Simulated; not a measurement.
**Band-structure calculation, with input and output: HfO2 (part 2 of 2)**

The same run, continued: HfO2 (P2₁/c, 12 atoms in the cell); DFT, dielectric-dependent PBE0 (fraction 1/eps_inf of PBE), plane waves, PAW, no spin polarisation; cutoff 420 eV, 4×4×4 k-mesh, fixed occupations. The structure derives from an entry of the Crystallography Open Database. The geometry comes from this level: r2SCAN.

Geometry of the input (Å; fractional positions):
```
5.1138  0.0000  -0.0057
0.0000  5.1815  0.0000
-0.8637  0.0000  5.2240
Hf 0.2762  0.0418  0.2082
Hf 0.7238  0.5418  0.2918
Hf 0.7238  0.9582  0.7918
Hf 0.2762  0.4582  0.7082
O  0.4479  0.7577  0.4785
O  0.5521  0.2577  0.0215
O  0.5521  0.2423  0.5215
O  0.4479  0.7423  0.9785
O  0.0702  0.3339  0.3439
O  0.9298  0.8339  0.1561
O  0.9298  0.6661  0.6561
O  0.0702  0.1661  0.8439
```

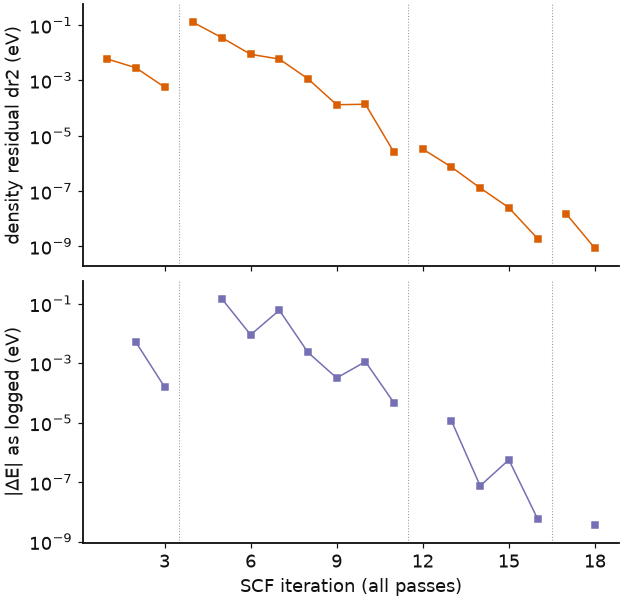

*Convergence of the self-consistent field: density residual dr2 and size of the energy change against the SCF iteration. The run starts with a semilocal functional; after that each stretch between dotted lines is one SCF of the hybrid functional between two exact rebuilds of the exchange operator by the outer loop. Early passes are stopped at a loose threshold.*

The passes take 3, 8, 5 and 2 iterations.

```
hybrid outer 3: dexx = +4.682e-9 eV, tail = 2.33e-9 eV, Δε = 8.37e-5 eV (about 1.35e-5 eV left of the loop's levels), ΔF = 7.86e-5 eV/Å (tail 1.21e-4)
NSCF: frozen V_eff on 8 k-points
hybrid SCF converged: 3 outer / 15 inner (+3 warm-up), last move |dexx| = 4.68e-9 eV, tail = 2.33e-9 eV
Stability not checked: this state was not tested for a lower state beside it, because the functional holds exact exchange (a hybrid, or Hartree-Fock), whose exchange loop this test does not read (fock_operator; see scf.lower_state_search)
Free energy (F): -67440.190305 eV
Frozen-core exchange: fock
Harris-Foulkes:  -67440.190305 eV  (|F-HF|=2.04e-10)
Internal energy: -67440.190305 eV  (E = F + TS)
E sigma→0 (E₀):  -67440.190305 eV
Fermi energy:    12.951486 eV
--- Per-component energies (eV) ---
  E_band       = -366.062518
  E_kinetic    = 3083.777125
  E_local      = -24555.983659  (includes V_loc(G=0)·N_el)
  E_nonlocal   = -4642.059408
  E_hartree    = 11229.067819
  E_xc         = -1448.307444
  E_vxc        = -1473.212447  (∫ρ·V_xc dr)
  E_exx        = -560.837711  (= α·E_x^exact, valence–valence)
  E_paw        = -28703.849860  (= ΣΔE_a)
  E_vpaw       = 5884.936298  (= ΣTr[D̂ρ^β])
  E_aug_tail   = 0.019788  (compensation charges beyond the density's cutoff)
  E_ewald      = -21845.544442
  E_core_change = 3.527488  (= ΣΔE_core)
  E_smearing   = -0.000000  (= −TS)
  E_closure    = 0.000001  (closes the sum)
  Σ components = -67440.190305   (vs F -67440.190305, Δ=0.00e0)
--- Forces (eV/Å), atoms counted from 1 ---
  atom   1  Hf    -0.03971122    -0.01001398    -0.03727110
  atom   2  Hf     0.03971122    -0.01001398     0.03727110
  atom   3  Hf     0.03971122     0.01001398     0.03727110
  atom   4  Hf    -0.03971122     0.01001398    -0.03727110
  atom   5  O      0.04172010    -0.00045447     0.01570089
  atom   6  O     -0.04172010    -0.00045447    -0.01570089
  atom   7  O     -0.04172010     0.00045447    -0.01570089
  atom   8  O      0.04172010     0.00045447     0.01570089
  atom   9  O      0.02185293     0.00801979     0.03699500
  atom  10  O     -0.02185293     0.00801979    -0.03699500
  atom  11  O     -0.02185293    -0.00801979    -0.03699500
  atom  12  O      0.02185293    -0.00801979     0.03699500
  max |Σ_I F_I| component: 1.39e-17 eV/Å
--- Stress (GPa, compression-positive) ---
        1.111308       0.000000      -0.075426
        0.000000       1.120916       0.000000
       -0.075426       0.000000       0.869078
  P = ⅓ Tr σ = 1.0338 GPa (10.338 kbar)
--- Band table (eV; the first three rows and the last of 30) ---
  k-point 0: bands = ["-49.5953", "-49.5723", "-49.5687", "-49.5680", "-17.6362", "-17.5945", "-17.5795", "-17.3346", "-17.2652", "-17.2236", "-17.1807", "-17.1514", "-17.1130", "-17.0948", "-17.0486", "-16.9799", "-6.5445", "-5.1594", "-4.9850", "-4.9731", "-4.4408", "-4.3960", "-4.2446", "-4.1373", "0.5293", "0.5401", "0.5410", "0.5417", "0.5472", "0.5483", "0.5560", "0.5580", "0.5583", "0.5614", "0.5632", "0.5659", "0.5663", "0.5670", "0.5727", "0.5735", "0.5789", "0.5791", "0.5811", "0.5831", "0.5854", "0.5958", "0.6036", "0.6055", "0.6202", "0.6353", "0.6463", "0.6865", "7.1203", "7.2186", "7.7862", "8.0038", "8.0903", "8.4950", "9.3372", "9.6227", "9.7861", "9.9974", "10.0317", "10.2118", "10.7762", "10.9202", "10.9336", "10.9957", "11.2004", "11.7246", "11.7608", "11.8732", "12.3923", "12.4206", "12.7432", "12.9515", "19.4482", "20.1146", "20.1818", "20.5740", "20.7617", "20.9287", "21.0967"]
  k-point 1: bands = ["-49.5918", "-49.5751", "-49.5688", "-49.5686", "-17.5913", "-17.5430", "-17.5228", "-17.3813", "-17.3261", "-17.1874", "-17.1865", "-17.1694", "-17.1190", "-17.0896", "-17.0598", "-17.0478", "-6.2864", "-5.0962", "-5.0819", "-4.9691", "-4.5421", "-4.4106", "-4.3456", "-4.1838", "0.5290", "0.5357", "0.5419", "0.5445", "0.5461", "0.5491", "0.5565", "0.5571", "0.5605", "0.5618", "0.5625", "0.5657", "0.5666", "0.5684", "0.5710", "0.5748", "0.5768", "0.5804", "0.5805", "0.5851", "0.5900", "0.5906", "0.6051", "0.6099", "0.6208", "0.6319", "0.6413", "0.6703", "7.3106", "7.5542", "8.0787", "8.1853", "8.3901", "8.6617", "9.0621", "9.3900", "9.4333", "9.9297", "10.1853", "10.2655", "10.4926", "10.7948", "10.8444", "11.0602", "11.3304", "11.4250", "11.5773", "11.9738", "12.0783", "12.3463", "12.5547", "12.7329", "19.5418", "19.9044", "20.1233", "20.5935", "20.9733", "21.0580", "21.5715"]
  k-point 2: bands = ["-49.5833", "-49.5833", "-49.5689", "-49.5689", "-17.4799", "-17.4799", "-17.4585", "-17.4585", "-17.3291", "-17.3291", "-17.1473", "-17.1473", "-17.1286", "-17.1286", "-17.0795", "-17.0795", "-5.6590", "-5.6590", "-4.9817", "-4.9817", "-4.4985", "-4.4985", "-4.3358", "-4.3358", "0.5301", "0.5301", "0.5454", "0.5454", "0.5493", "0.5493", "0.5566", "0.5566", "0.5587", "0.5587", "0.5632", "0.5632", "0.5695", "0.5695", "0.5720", "0.5720", "0.5769", "0.5769", "0.5811", "0.5811", "0.5935", "0.5935", "0.6183", "0.6183", "0.6259", "0.6259", "0.6382", "0.6382", "7.8334", "7.8334", "8.4053", "8.4053", "8.5774", "8.5774", "9.1769", "9.1769", "9.5470", "9.5470", "9.9588", "9.9588", "10.4189", "10.4189", "10.9027", "10.9027", "11.3046", "11.3046", "11.8950", "11.8950", "12.0293", "12.0293", "12.4360", "12.4360", "19.7106", "19.7106", "20.2522", "20.2522", "21.1864", "21.1864", "21.8117"]
  k-point 29: bands = ["-49.5794", "-49.5794", "-49.5727", "-49.5727", "-17.6122", "-17.6122", "-17.5728", "-17.5728", "-17.1763", "-17.1763", "-17.1130", "-17.1130", "-17.1035", "-17.1035", "-17.0346", "-17.0346", "-5.6170", "-5.6170", "-5.2883", "-5.2883", "-4.3109", "-4.3109", "-4.2495", "-4.2495", "0.5382", "0.5382", "0.5442", "0.5442", "0.5519", "0.5519", "0.5526", "0.5526", "0.5659", "0.5659", "0.5667", "0.5667", "0.5696", "0.5696", "0.5729", "0.5729", "0.5773", "0.5773", "0.5784", "0.5784", "0.5877", "0.5877", "0.6018", "0.6018", "0.6231", "0.6231", "0.6441", "0.6441", "8.1530", "8.1530", "8.3961", "8.3961", "8.7609", "8.7609", "9.1355", "9.1355", "9.9086", "9.9086", "10.0133", "10.0133", "10.4775", "10.4775", "10.5051", "10.5051", "11.2626", "11.2626", "11.6692", "11.6692", "11.8308", "11.8308", "12.1743", "12.1743", "19.5162", "19.5162", "20.2410", "20.2410", "20.7062", "20.7062", "21.1294"]
```

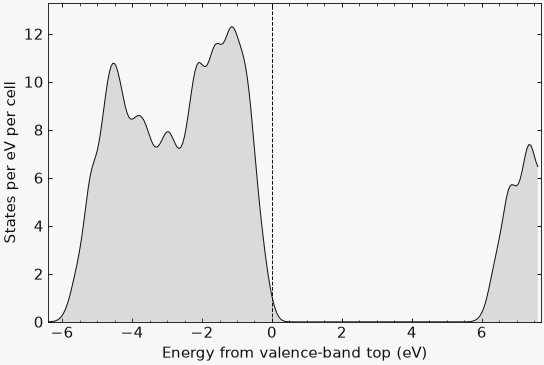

*Density of states (the curve is built from the levels of the k mesh with Gaussians 0.4 eV wide, which also blur the band edges), with energies from the valence-band top.*

There is a gap of 6.02 eV on the k-point mesh. Small ripples come from the finite k-point mesh.

Timing: the run behind this (12 atoms in its input) took 6.5 min of wall time on 4 threads of Arm Neoverse V1, with a peak memory of 4.6 GiB. Launch command: `dft run input.yaml --threads 4 --pin off --max-ram 7372MiB --backend cpu --events-out ev --progress --plain --runs-dir out`. The host was shared, so the time is rough. The program was a development build.
